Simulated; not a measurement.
**Run report: PtTe2, geometry relaxation (part 1 of 2)**

The run: geometry relaxation of PtTe2 (P-3m1, 12 atoms in the cell). Method and program: DFT PBE, scalar-relativistic, plane waves, PAW, no spin polarisation.

The structure derives from a Materials Project entry. It belongs to a series of runs on one base structure; here: 8 of 8 Se sites taken by Te, cell and atoms relaxed. Figures and captions count atoms from 1; the log counts them from 0 in places.

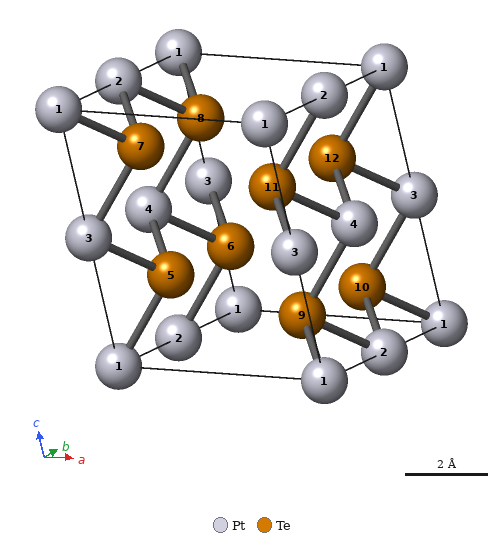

Figure 1. The input geometry (ball-and-stick view of the cell of the calculation, seen slightly off an axis; atoms are numbered from 1 in the order of the input). Near neighbours in the crystal (not all of them lie inside the picture): Pt has 6 Te at 2.73 Å; Te has 3 Pt at 2.73 Å.

Input file:
```yaml
crystal:
  lattice:
    - [0.0, 0.0, -5.3818312938]
    - [-4.0897172812, 7.0835981195, 0.0]
    - [8.1794345623, 1.0e-10, 0.0]
  atoms:
    - { symbol: Pt, position: [0.0, 0.0, 0.0] }
    - { symbol: Pt, position: [0.0, 0.5, 0.0] }
    - { symbol: Pt, position: [0.0, 0.0, 0.5] }
    - { symbol: Pt, position: [0.0, 0.5, 0.5] }
    - { symbol: Te, position: [0.253076697, 0.1666666667, 0.3333333333] }
    - { symbol: Te, position: [0.253076697, 0.6666666667, 0.3333333333] }
    - { symbol: Te, position: [0.253076697, 0.1666666667, 0.8333333333] }
    - { symbol: Te, position: [0.253076697, 0.6666666667, 0.8333333333] }
    - { symbol: Te, position: [0.746923303, 0.3333333333, 0.1666666667] }
    - { symbol: Te, position: [0.746923303, 0.8333333333, 0.1666666667] }
    - { symbol: Te, position: [0.746923303, 0.3333333333, 0.6666666667] }
    - { symbol: Te, position: [0.746923303, 0.8333333333, 0.6666666667] }
basis:
  ecutwfc: 420
kpoints:
  mp_grid: { grid: [6, 6, 6] }
hamiltonian:
  xc: pbe
scf:
  occupations: { method: gaussian, width: 0.1 }
output:
  forces: true
  stress: true
  eigenvalues: true
relax:
  adjacent_minimum: "off"
  f_tol: 0.015
  max_steps: 60
  cell: { stress_tol: 0.15 }
```

Launched with:
```bash
dft run input.yaml --threads 2 --pin off --max-ram 5120MiB --backend cpu --events-out ev --progress --plain --runs-dir out
```

Output:
```
Engine: dft, x86_64-unknown-linux-gnu
Pseudopotentials: kind: paw
Pseudopotential: Pt, paw, valence charge 18, recommended cutoff 420 eV (normal), Pt.paw
Pseudopotential: Te, paw, valence charge 16, recommended cutoff 420 eV (normal), Te.paw
Functional definition: PBE
  parameter kappa = 0.804
  parameter beta = 0.06672455060314922
  exchange = pbe_x(kappa = kappa, mu = beta*pi^2/3)
  correlation = pbe_c(beta = beta)
Crystal: 12 atoms, lattice volume = 311.822 Å³
Basis set: ecut = 420 eV, 6131 PW (Γ), exchange–correlation on 72×120×120 points (8 copies of the dense FFT grid, shifted against one another)
Bands: 120, of which v1, the nominal top of the filled ones, is band 100 counted from 1 (99 counted from 0)
Symmetry: 48 space group operations
Space group: P-3m1 (ITA 164), of the structure as read, at distance tolerance 6.8e-5 Å
k-points: 34 of 216
Non-local potential: Pt, projectors of the file, l = 0: 3, l = 1: 2, l = 2: 2, l = 3: 1
Non-local potential: Te, projectors of the file, l = 0: 2, l = 1: 2, l = 2: 2, l = 3: 2
PAW form: soft (Blöchl's): semilocal exchange-correlation on the pseudo side does not see the compensation charge
PAW one-centre angular grid: Pt, 590 points (default); XC on 64 Gauss nodes
PAW one-centre angular grid: Te, 590 points (default); XC on 64 Gauss nodes
Initial density: superposition of atomic densities (neutral atoms: chi_scale 0, normalization atom), corrected by the library's trained network
Initial wavefunctions: pseudopotential atomic-orbital guess
Functional: x = pbe(κ = 0.804, μ = 0.2195149727645171), c = pbe(β = 0.06672455060314922)
SCF iter   1: F=—  HF=-105936.391821 eV  |F-HF|=—  |Δ(HF+E_count)|=         —  Δρ=2.46e-3  dr2=1.81e-2  ethr=1.77e-3  ⟨swp⟩=6.1  Hψ=15133  notcnv=0  defer=86
preconditioner: auto → LDOS  [metal: Δε(μ)=0.029 eV  Ē_g=8.679 eV  σ=0.100 eV  W_gap=0.16  n_scr=82 (ndim 8)  ℏωp=19.7 eV  f_vac=0.019  D(μ)=5.86/eV (n_scr^D=32)  β→1.0]
SCF iter   2: F=—  HF=-105936.394898 eV  |F-HF|=—  |Δ(HF+E_count)|=   3.08e-3  Δρ=1.45e-3  dr2=9.12e-3  ethr=9.06e-6  ⟨swp⟩=2.0  Hψ=8013  notcnv=0  defer=169
SCF iter   3: F=—  HF=-105936.392184 eV  |F-HF|=—  |Δ(HF+E_count)|=   2.71e-3  Δρ=3.13e-4  dr2=4.22e-4  ethr=4.56e-6  ⟨swp⟩=2.0  Hψ=6534  notcnv=0  defer=169
SCF iter   4: F=—  HF=-105936.392203 eV  |F-HF|=—  |Δ(HF+E_count)|=   1.89e-5  Δρ=5.92e-5  dr2=7.99e-6  ethr=2.11e-7  ⟨swp⟩=2.0  Hψ=6533  notcnv=0  defer=169
SCF iter   5: F=—  HF=-105936.392387 eV  |F-HF|=—  |Δ(HF+E_count)|=   1.84e-4  Δρ=1.30e-5  dr2=4.69e-7  ethr=3.99e-9  ⟨swp⟩=2.0  Hψ=5196  notcnv=0  defer=169
SCF iter   6: F=-105936.392388 eV  HF=-105936.392388 eV  |F-HF|=8.02e-9  |Δ(HF+E_count)|=   3.39e-7  Δρ=3.14e-6  dr2=2.47e-8  ethr=5.00e-11  ⟨swp⟩=12.3  Hψ=19443  notcnv=0
SCF 1 converged in 6 iterations: F = -105936.392388 eV  dr2 = 2.47e-8
  greatest PAW one-centre occupation: 1.000 electrons in one spin orbital (limit 2), on the Pt atom at site 3 (counted from 0), in its partial waves of l = 0
relax step   1: F+E_penalty+E_count = -105936.39238759 eV  Δ(F+E_penalty+E_count) = +0.000e0 eV  max|allowed force component| = 6.169e-3 eV/Å  Δτ_max = 0.0000 Å  P = +0.025 GPa  Ω = 311.822 Å³  (6 SCF iters, dr2 threshold 1.00e-7 eV, accepted)
Initial density: handed on by an earlier stage of this run
Initial wavefunctions: pseudopotential atomic-orbital guess (no wavefunctions were taken with the density)
iter 1 solved again at ethr=8.84e-8 eV; its pass at ethr=3.10e-3 eV (dr2=1.77e-4 eV) is discarded
SCF iter   1: F=—  HF=-105936.392198 eV  |F-HF|=—  |Δ(HF+E_count)|=         —  Δρ=3.16e-6  dr2=2.57e-8  ethr=8.84e-8  ⟨swp⟩=4.0  Hψ=26780  notcnv=0
eigensolver tolerance schedule: the retry pair's looser diagonalisation over-reported the residual by 6888.01 of it (diagonalisation noise at 0.24 of the residual, at the tolerance the schedule requests for it); recorded, not acted on — ethr = c·dr2/N_el stays at c = 1.0e-1
preconditioner: auto → LDOS  [metal: Δε(μ)=0.025 eV  Ē_g=8.679 eV  σ=0.100 eV  W_gap=0.14  n_scr=82 (ndim 8)  ℏωp=19.7 eV  f_vac=0.019  D(μ)=5.92/eV (n_scr^D=32)  β→1.0]
SCF iter   2: F=—  HF=-105936.392388 eV  |F-HF|=—  |Δ(HF+E_count)|=   1.90e-4  Δρ=1.56e-6  dr2=7.69e-9  ethr=1.28e-11  ⟨swp⟩=3.1  Hψ=10333  notcnv=0
SCF iter   3: F=-105936.392388 eV  HF=-105936.392388 eV  |F-HF|=4.37e-11  |Δ(HF+E_count)|=   1.31e-9  Δρ=4.93e-7  dr2=6.50e-10  ethr=1.00e-12  ⟨swp⟩=6.9  Hψ=19196  notcnv=0
SCF 2 converged in 3 iterations: F = -105936.392388 eV  dr2 = 6.50e-10
relax step   2: F+E_penalty+E_count = -105936.39238760 eV  Δ(F+E_penalty+E_count) = -8.295e-9 eV  max|allowed force component| = 6.177e-3 eV/Å  Δτ_max = 0.0000 Å  P = +0.025 GPa  Ω = 311.822 Å³  stress off target by 7.15e-2 GPa  SCF on the basis re-selected at this cell (its energy is not comparable with the rows above)  (3 SCF iters)
```

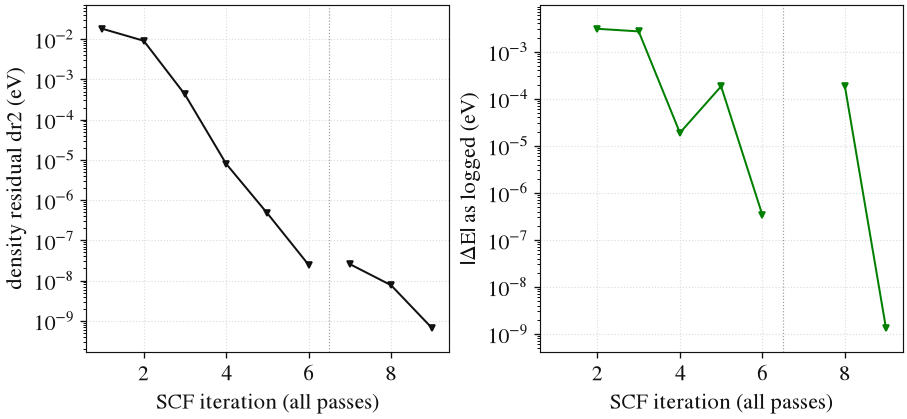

Figure 2. Convergence of the self-consistent field: density residual dr2 and size of the energy change against the SCF iteration. The dotted lines part the SCF passes of the relaxation: geometry steps, rejected trials and re-solves on a re-selected basis. The passes take 6 and 3 iterations.

```
basis re-selected at this cell: Δ(F+E_penalty+E_count) = -8.295e-9 eV, ΔP = -0.000 GPa vs the last step (what re-selecting the basis moved, of the pressure what is left beyond the Pulay correction that the steps carried, after the strain that the cell walked since its last selection, with what the two solves' SCF thresholds leave and, on support functions, any second-order correction that the steps lacked; it is no measure of the basis error at this ecutwfc). This SCF's stress stands 7.15e-2 GPa from its target on what of the cell is left free (relax.cell.stress_tol is 1.50e-1 GPa) and its largest allowed force component is 6.18e-3 eV/Å (relax.f_tol is 1.50e-2 eV/Å): within both
SCF converged after 3 iterations
Free energy (F): -105936.392388 eV
Harris-Foulkes:  -105936.392388 eV  (|F-HF|=4.37e-11)
Internal energy: -105936.362791 eV  (E = F + TS)
E sigma→0 (E₀):  -105936.377589 eV
Entropy (-TS):   -0.029597 eV (-2.466 meV/atom)
Fermi energy:    12.640557 eV
--- Per-component energies (eV) ---
  E_band       = -2991.677509
  E_kinetic    = 3995.738940
  E_local      = -18939.641355  (includes V_loc(G=0)·N_el)
  E_nonlocal   = -1686.174234
  E_hartree    = 9940.891894
  E_xc         = -2042.833446
  E_vxc        = -2046.447895  (∫ρ·V_xc dr)
  E_paw        = -75116.308397  (= ΣΔE_a)
  E_vpaw       = -4196.937793  (= ΣTr[D̂ρ^β])
  E_aug_tail   = -0.000596  (compensation charges beyond the density's cutoff)
  E_ewald      = -22088.035596
  E_smearing   = -0.029597  (= −TS)
  E_closure    = -0.000000  (closes the sum)
  Σ components = -105936.392388   (vs F -105936.392388, Δ=0.00e0)
--- Forces (eV/Å), atoms counted from 1 ---
  atom   1  Pt    -0.00000000    -0.00000000    -0.00000000
  atom   2  Pt     0.00000000     0.00000000    -0.00000000
  atom   3  Pt     0.00000000    -0.00000000    -0.00000000
  atom   4  Pt     0.00000000    -0.00000000    -0.00000000
  atom   5  Te     0.00000000    -0.00000000    -0.00617719
  atom   6  Te     0.00000000    -0.00000000    -0.00617719
  atom   7  Te     0.00000000    -0.00000000    -0.00617719
  atom   8  Te     0.00000000    -0.00000000    -0.00617719
  atom   9  Te    -0.00000000     0.00000000     0.00617719
  atom  10  Te    -0.00000000     0.00000000     0.00617719
  atom  11  Te    -0.00000000     0.00000000     0.00617719
  atom  12  Te    -0.00000000     0.00000000     0.00617719
  max |Σ_I F_I| component: 3.47e-18 eV/Å
--- Stress (GPa, compression-positive) ---
        0.001919      -0.000000       0.000000
       -0.000000       0.001919      -0.000000
        0.000000       0.000000       0.071461
  P = ⅓ Tr σ = 0.0251 GPa (0.251 kbar)
--- Band table (eV; the first three rows and the last of 34) ---
  k-point 0: bands = ["-86.3744", "-86.3744", "-86.3744", "-86.3744", "-40.6306", "-40.6306", "-40.6306", "-40.6288", "-40.6288", "-40.6288", "-40.6281", "-40.6281", "-40.5358", "-40.5356", "-40.5356", "-40.5356", "-24.8253", "-24.8253", "-24.8244", "-24.8244", "-24.8244", "-24.8237", "-24.8237", "-24.8237", "-24.8192", "-24.8192", "-24.8192", "-24.8164", "-24.8157", "-24.8157", "-24.8157", "-24.8142", "-24.8139", "-24.8139", "-24.8132", "-24.8132", "-24.8120", "-24.8120", "-24.8120", "-24.8119", "-24.8119", "-24.8119", "-24.8119", "-24.8119", "-24.8119", "-24.8097", "-24.8097", "-24.8097", "-24.8089", "-24.8089", "-24.8089", "-24.8072", "-24.8072", "-24.8056", "-24.8056", "-24.8056", "-0.9737", "0.7840", "0.7840", "0.7840", "1.0865", "1.0865", "1.0865", "2.0141", "6.2582", "6.2582", "6.2582", "6.2872", "7.1855", "7.1855", "7.7722", "7.7722", "7.7722", "8.0981", "8.0981", "8.0981", "9.0588", "9.0588", "9.0857", "9.0857", "9.0857", "9.3405", "9.3405", "9.3405", "9.3930", "9.3930", "9.3930", "9.3978", "9.3978", "9.3978", "9.4837", "9.4837", "9.4837", "9.8639", "9.8639", "9.8639", "10.0855", "12.1579", "12.1579", "12.8495", "12.8495", "12.8495", "13.7257", "13.7257", "13.9173", "14.9578", "14.9578", "14.9578", "15.5656", "16.3321", "16.3321", "16.3321", "16.5840", "17.8847", "17.8847", "17.8847", "18.2749", "18.2749", "18.2749", "18.5589"]
```

The PBE cell relaxation behind this (12 atoms in its input) took 72 s of wall time on 2 threads of AMD EPYC 7R43 (Zen 3), with a peak memory of 1.3 GiB. The host was shared, so the time is rough. The program was a development build.
